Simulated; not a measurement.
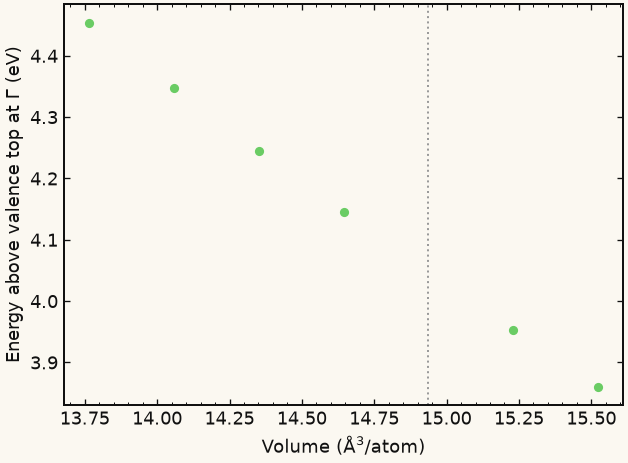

Lowest conduction level at Γ, counted from the valence-band top at Γ. One run is left out (dotted line).

System: SrMoO₄, space group I4_1/a, 12 atoms in the primitive cell. The cell is scaled at fixed shape and fractional positions. At 14.64 Å³/atom, a = 5.403 Å, c = 12.041 Å (tetragonal axes). Level of theory: PBE, built-in PAW, no spin polarisation, no spin-orbit coupling, 7×7×7 k mesh, 420 eV cutoff.

| volume | Γ (eV) |
| --- | --- |
| 13.77 Å³/atom | 4.45 |
| 14.06 Å³/atom | 4.35 |
| 14.35 Å³/atom | 4.24 |
| 14.64 Å³/atom | 4.15 |
| 15.23 Å³/atom | 3.95 |
| 15.52 Å³/atom | 3.86 |

### Estimate the values at 14.94 Å³/atom.

A fit through the other points against the logarithm of the volume gives 4.05 eV at Γ (a straight line). The run itself gives 4.05 eV, within 0.01 eV of the estimate.

LDA, GGA and most meta-GGA functionals understate gaps. A mesh with an odd division misses points of the zone boundary, where a smaller gap can lie.

Run times: 7 timed runs behind this (PBE single point; inputs of 12 atoms) took 5.9 to 11 s of wall time each (median 6.8 s), on 4 threads of Arm Neoverse V2. The hosts were shared, so the times are rough. The program was a development build.
